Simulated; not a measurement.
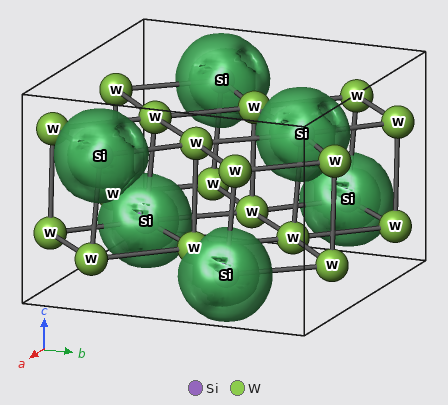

Figure 1: SiW3. Isosurface of the electron localisation function at 0.65 (green), seen slightly off an axis. Only the valence region is drawn (cores and ρ < 0.01 e/Å³ removed). Sticks mark near contacts.

Space group Cmcm; a cell that goes back to a database of computed crystals (as listed there, or changed since), not necessarily the ambient phase; not relaxed (largest force 1.4 eV/Å).

Theory: DFT PBEsol, scalar-relativistic, plane waves, PAW.

```
CELL_PARAMETERS angstrom
5.15439 -5.15439 0.00000
5.15439 5.15439 0.00000
0.00000 0.00000 5.15439
ATOMIC_POSITIONS crystal
Si 0.00000 0.72325 0.25000
Si 0.50000 0.22325 0.25000
Si 0.50000 0.77675 0.75000
Si 0.00000 0.27675 0.75000
W 0.50000 0.74455 0.25000
W 0.00000 0.24455 0.25000
W 0.00000 0.75545 0.75000
W 0.50000 0.25545 0.75000
W 0.76009 0.99536 0.25000
W 0.26009 0.49536 0.25000
W 0.73991 0.50464 0.75000
W 0.23991 0.00464 0.75000
W 0.26009 0.50464 0.75000
W 0.76009 0.00464 0.75000
W 0.23991 0.99536 0.25000
W 0.73991 0.49536 0.25000
```

Q: Where are the electrons localised?

A: The surface consists of four regions wrapped around Si (the valence shell of each), counted in one cell of 16 atoms. Any copies at cell faces, edges or corners count once. Along the contacts the grid gives the following. Si–W (2.52 Å): the ELF peaks at about 0.75 in the valence shell of Si, 0.9 Å from its nucleus, and is about 0.50 at the midpoint. W–W (2.52 Å): the ELF is about 0.40 at the midpoint.

Cost: the PBEsol single point behind this (8 atoms in its input) took 92 s of wall time on 2 threads of Intel Xeon at 2.5 GHz (Skylake/Cascade Lake), with a peak memory of 1.1 GiB. Launch command: `dft run input.yaml --threads 2 --pin off --max-ram 5120MiB --backend cpu --events-out ev --progress --plain --runs-dir out`. The host was shared, and the program was a development build.
